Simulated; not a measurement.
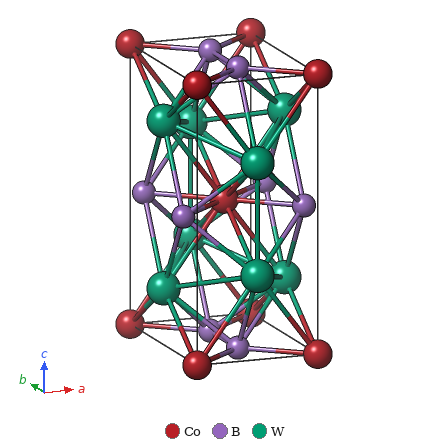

System: CoB₂W₂, space group Immm (No. 71). The picture shows the conventional cell.

Starting cell:
```yaml
crystal:
  lattice:
    - [-1.58095, 2.26305, 3.52348]
    - [1.58095, -2.26305, 3.52348]
    - [1.58095, 2.26305, -3.52348]
  atoms:
    - { symbol: Co, position: [0.00000, 0.00000, 0.00000] }
    - { symbol: B, position: [0.70716, 0.50000, 0.20716] }
    - { symbol: B, position: [0.29284, 0.50000, 0.79284] }
    - { symbol: W, position: [0.29884, 0.79884, 0.50000] }
    - { symbol: W, position: [0.70116, 0.20116, 0.50000] }
```

Input of one of the runs behind the figure:
```
crystal:
  lattice:
    - [-1.5802338407, 2.2640987204, 3.5239390276]
    - [1.5802338407, -2.2640987204, 3.5239390276]
    - [1.5802338407, 2.2640987204, -3.5239390276]
  atoms:
    - { symbol: Co, position: [0.0, 0.0, 0.0] }
    - { symbol: B, position: [0.7067447996, 0.5, 0.2067447996] }
    - { symbol: B, position: [0.2932552004, 0.5, 0.7932552004] }
    - { symbol: W, position: [0.2988451869, 0.7988451869, 0.5] }
    - { symbol: W, position: [0.7011548131, 0.2011548131, 0.5] }
basis:
  ecutwfc: 420
kpoints:
  mp_grid: { grid: [14, 14, 14] }
hamiltonian:
  xc: pbesol
scf:
  occupations: { method: gaussian, width: 0.1 }
output:
  forces: true
  stress: true
  eigenvalues: true
  write_density: true
  write_potential: true
  elf: true
  volumetric_format: npy
relax:
  adjacent_minimum: "off"
  f_tol: 0.005
  max_steps: 80
  cell: { stress_tol: 0.05 }
```

Launched with:
```bash
dft run input.yaml --threads 1 --pin off --max-ram 2560MiB --backend cpu --events-out ev --progress --plain --runs-dir out
```

Computed with an electronic-structure code: third-order Birch-Murnaghan fit to density functional energies at scaled volumes of the given relaxed cell, shape and atoms relaxed at each volume (as far as symmetry leaves them free); energies count from the fitted minimum; plane waves with PAW datasets, Γ-centred k mesh. Level: PBEsol, no spin polarisation.

| setting | value |
| --- | --- |
| wave cutoff | 420 eV |
| k mesh | 14×14×14 |
| occupations | Gaussian |
| smearing width | 0.1 eV |

What does the calculation give for the energy above the minimum and pressure against volume? The volume takes the values 8.875, 9.177, 9.480, 9.782, 10.085, 10.388, 10.690, 11.093 Å³/atom.

A third-order Birch–Murnaghan fit gives V0 = 10.08 Å³/atom, B0 = 357 GPa and B′ = 4.3. The energy above the minimum is 202.7 meV/atom at volume 8.875 Å³/atom and 95.1 meV/atom at 11.093 Å³/atom; the lowest computed point is at volume 10.085 Å³/atom (0.0 meV/atom), in a single well. The pressure falls from 60.07 GPa at volume 8.875 Å³/atom to −27.70 GPa at 11.093 Å³/atom, and changes sign near 10.08 Å³/atom. The solid is metallic at every point.

| volume (Å³/atom) | energy above the minimum (meV/atom) | pressure (GPa) |
| --- | --- | --- |
| 8.875 | 202.7 | 60.07 |
| 9.177 | 107.5 | 41.29 |
| 9.480 | 45.1 | 25.28 |
| 9.782 | 10.6 | 11.63 |
| 10.085 | 0.0 | −0.01 |
| 10.388 | 9.6 | −9.94 |
| 10.690 | 36.6 | −18.39 |
| 11.093 | 95.1 | −27.70 |

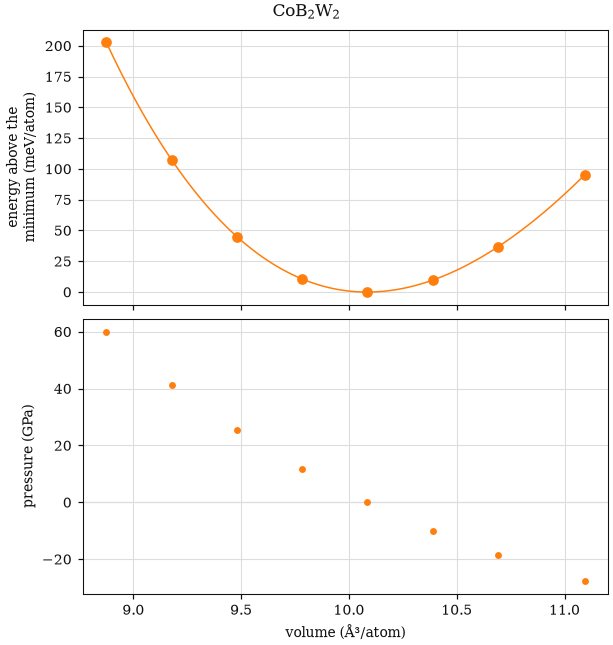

Caveats: far from the equilibrium volume; no spin polarisation, a magnetic state may lie lower.

Wall-clock times with 5 atoms in the input, where recorded: PBEsol cell relaxation, 2.9 min; PBEsol fixed-volume relaxation (7 runs), 2.3 to 4.2 min each. They ran on one thread of Arm Neoverse V1. Each time covers all that its run computed. The hosts were shared, so the times are rough. The program was a development build.
